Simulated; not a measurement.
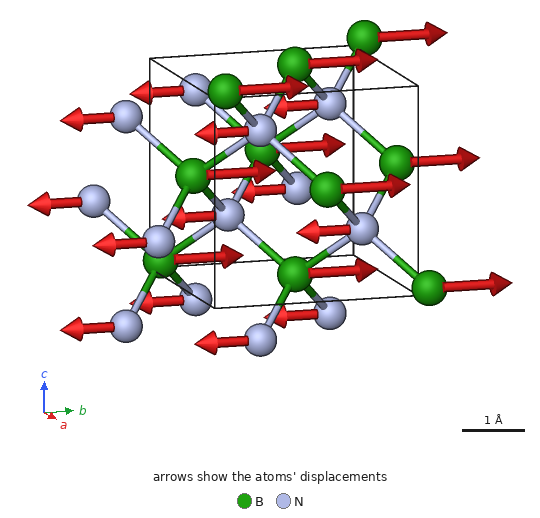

The lowest optical mode of a crystal of BN relaxed at 50 GPa, space group F-43m (No. 216), at the zone centre. The red arrows are the displacements of the atoms (eigenvector over the root of the mass), of arbitrary overall length and sign. Style: ball-and-stick. Shown: the conventional cell (4 times the calculation's cell), slightly off an axis. Lengths and directions refer to the drawn axes.

Method: DFT PBEsol, scalar-relativistic, plane waves, PAW. (plane-wave cutoff 420 eV; k-point mesh 12 × 12 × 12; occupations fixed; target pressure 50 GPa; no spin polarisation)

Frequencies are those without the non-analytic (LO–TO) term.

Question: Is this crystal at a minimum with respect to the drawn distortion?

Answer: Yes: this softest mode has a real frequency, and so have all others here. That speaks for this wave vector alone: the rest of the zone isn't judged here. This is the T₂ mode (triply degenerate; one member of the set is drawn) at 35.7 THz, the only optical level, infrared- and Raman-active by symmetry. The B sublattice moves against the N sublattice, along b; the kinetic energy is shared as B 56 %, N 44 %. Its infrared intensity is 39 (D/Å)²/amu for the set. The value is the transverse one; the longitudinal partner lies at 1413 cm⁻¹.

The PBEsol phonon run behind this took 10 s (wall time) on one thread of AMD EPYC 9R45 (Zen 5), with a peak memory of 0.49 GiB. Launch command: `dft run input.yaml --threads 1 --pin off --max-ram 3072MiB --backend cpu --events-out ev --progress --plain --runs-dir out`. The host was shared, so the time is rough. The program was a development build.
